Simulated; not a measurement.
## MnHg: an electron-density study

Space group Pm-3m; the calculation finds a residual pressure of about −10 GPa at this fixed cell; spin-polarised. Net moment 3.8 μB in the 2-atom cell of the calculation; other magnetic orders weren't tried.

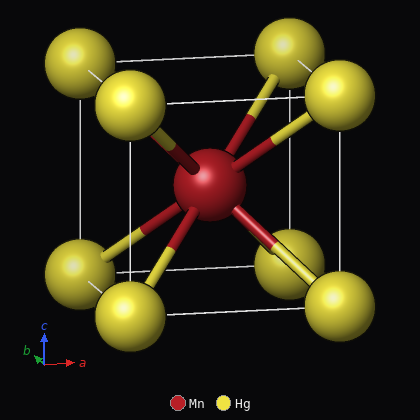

The conventional cell.

Input file:

```
crystal:
  lattice:
    - [3.315, 0.0, 0.0]
    - [0.0, 3.315, 0.0]
    - [0.0, 0.0, 3.315]
  atoms:
    - { symbol: Mn, position: [0.5, 0.5, 0.5], spin: 4.0 }
    - { symbol: Hg, position: [0.0, 0.0, 0.0] }
magnetization:
  spin_polarized: true
basis:
  ecutwfc: 420
  fft_grid_basis: typed
kpoints:
  mp_grid: { grid: [10, 10, 10] }
hamiltonian:
  xc: lda
  pseudopotentials: { kind: paw }
scf:
  occupations: { method: gaussian, width: 0.05 }
output:
  forces: true
  stress: true
  eigenvalues: true
  bader: true
  write_density: true
  volumetric_format: npy
  populations: true
  elf: true
```

Command:

```sh
dft run input.yaml --threads 2 --pin off --max-ram 4096MiB --backend cpu --events-out ev --progress --plain --runs-dir out
```

The picture shows the conventional cell (a = 3.31 Å, b = 3.31 Å, c = 3.31 Å, α = 90.00°, β = 90.00°, γ = 90.00°).

The calculation used DFT LDA, scalar-relativistic, plane waves, PAW.

Core electrons are frozen (PAW), so the maps are meaningful between the atoms, not at the nuclei.

### 1. Bonding charge

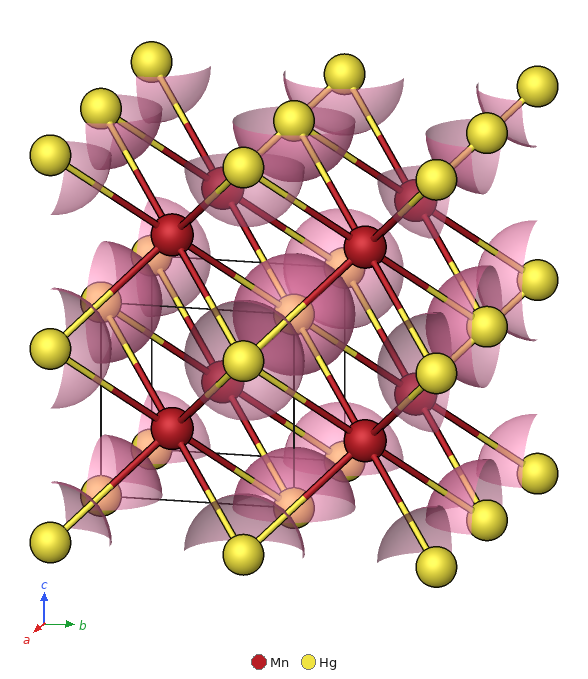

Density of the crystal less the sum of free-atom densities: pink surfaces at −0.03, none at +0.03 e/Å³, in the conventional cell, repeated, seen slightly off an axis (the regions close to the nuclei are left out). Cores are masked to 0.9 Å (Mn) and 0.9 Å (Hg).

**Read the map: where is density gained and where lost?**

Hg–Mn (2.87 Å): Δρ is +0.017 e/Å³ at the midpoint.
Mn–Mn (3.31 Å): Δρ is about zero at the midpoint.
Hg–Hg (3.31 Å): Δρ is +0.016 e/Å³ at the midpoint.
Over the whole cell, outside the masked cores, the largest gain, 0.018 e/Å³, lies 1.7 Å from a mercury nucleus and 2.0 Å from a manganese one, and the largest loss lies at the edge of the masked core of Hg.
The rearranged charge, half the integral of |Δρ|, is about 0.15 e an atom.

### 2. One group of states

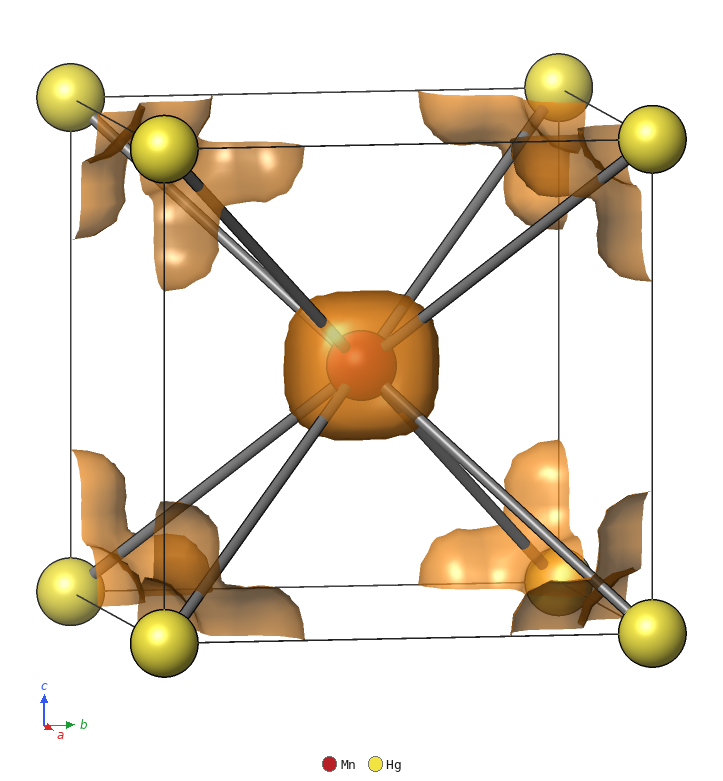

*Density of the Kohn–Sham states from −6.4 to −3.2 eV about the Fermi level (the middle third of the occupied valence band), scaled to one electron a cell: orange surface at 0.06 1/Å³, in the conventional cell seen at an oblique angle.*

**Describe these states.**

Projected on a minimal set of atomic orbitals (Löwdin), they are Hg 6s (40 %), Mn 3d (25 %) and Hg 5d (20 %).
In space (atomic cells sized by Bader volumes) the density divides as Hg about 70 % and Mn about 30 %.
Its net spin polarisation is +16 % (up less down).

### 3. Change of volume

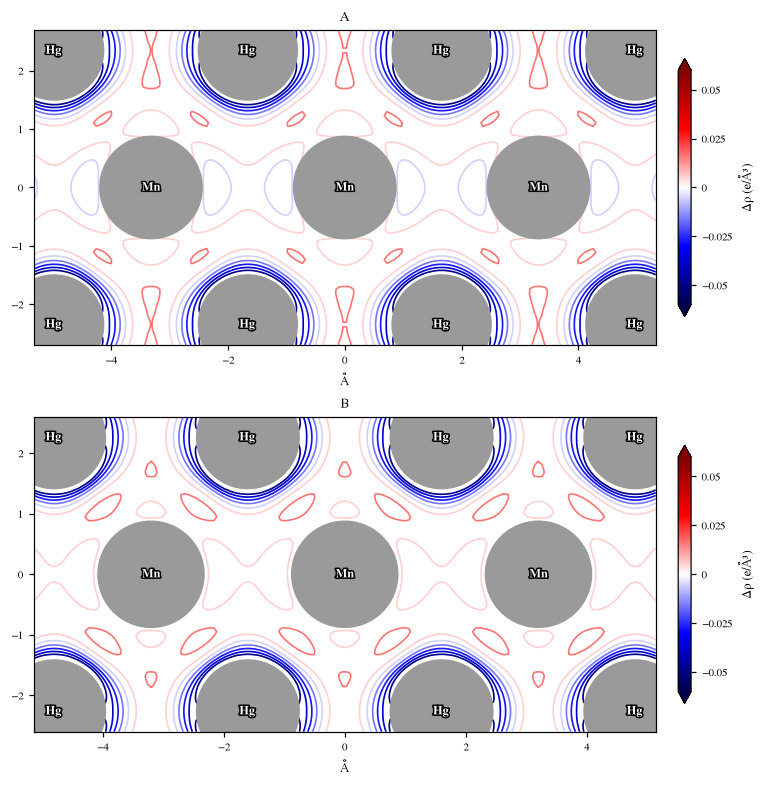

MnHg: deformation density on the (101) plane of the conventional cell at two volumes, with the same fractional coordinates and one colour scale. Grey discs cover the cores. Panel B has 90 % of the volume of panel A.

**What changes between the database cell and the scaled one?**

From A to B, Hg–Mn goes from 2.87 to 2.77 Å, and Δρ at its midpoint from +0.017 to +0.019 e/Å³.
- From A to B, Hg–Hg goes from 3.31 to 3.20 Å, and Δρ at its midpoint from +0.016 to +0.014 e/Å³.
- The pressure is −9.9 GPa in A and −2.6 GPa in B.
- The rearranged charge is 0.15 e an atom in A and 0.16 e in B.
- The net moment is 3.81 μB a cell in A and 3.44 μB in B.

### 4. Putting it together

The two pressures give a mean stiffness −ΔP/Δln V of about 69 GPa over this range, with the atoms held at their fractional positions.

Time and hardware: 3 timed runs behind this (inputs of 2 atoms) took 9.8 to 32 s of wall time each, on 2 threads of Intel Xeon at 2.5 GHz (Skylake/Cascade Lake). The hosts were shared with other jobs. The program was a development build.
